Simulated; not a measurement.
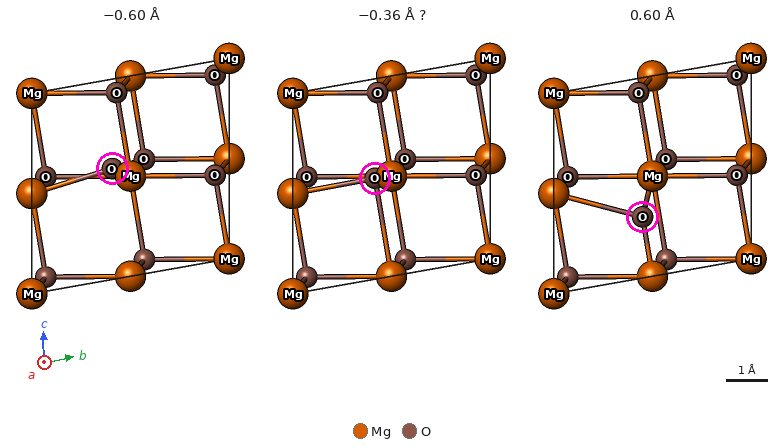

A scan of a crystal of MgO₂ (R-3m): an O atom (one in each cell of 12 atoms) is moved towards the nearest copy of atom 2 (Mg) at 2.076 Å, all else fixed. A ball-and-stick model of the cell of the calculation, seen along the a axis. The ringed atoms are those of the scanned coordinate.

Level of theory: DFT r2SCAN, scalar-relativistic, plane waves, PAW. Settings: plane-wave cutoff 500 eV; k-point mesh 6 × 6 × 6; occupations gaussian; smearing width 0.05 eV; no spin polarisation. Energies (free energies at the smearing named) are counted from the relaxed crystal.

```tsv
displacement (Å)	ΔE (eV/cell)
−0.60	1.28
−0.48	0.96
−0.36	?
−0.12	0.08
0.00	0.00
0.24	0.44
0.36	1.12
0.48	2.28
0.60	4.20
```

Q: Estimate the missing energy from the other rows, and compare with the calculation.

A: A straight line between the two neighbours gives 0.67 eV/cell. A cubic through the four nearest rows (−0.60, −0.48, −0.12, 0.00) gives, with Lagrange weights, (−0.3000)(1.28) + (1.0000)(0.96) + (0.5000)(0.08) + (−0.2000)(0.00) = 0.62 eV/cell. The calculation gives 0.61 eV/cell, so the cubic is 0.01 eV/cell too high and the straight line 0.06 eV/cell too high, as the curve bends upwards here.

The whole profile:

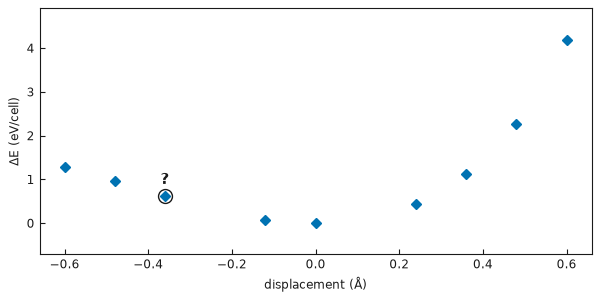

Cost: 9 of the runs behind this (r2SCAN single point; inputs of 12 atoms) needed 10 to 34 s of wall time each (median 27 s), on one thread of AMD EPYC 9R45 (Zen 5). Launch command: `dft run input.yaml --threads 1 --pin off --max-ram 2560MiB --backend cpu --events-out ev --progress --plain --runs-dir out`. The hosts were shared, and the program was a development build.
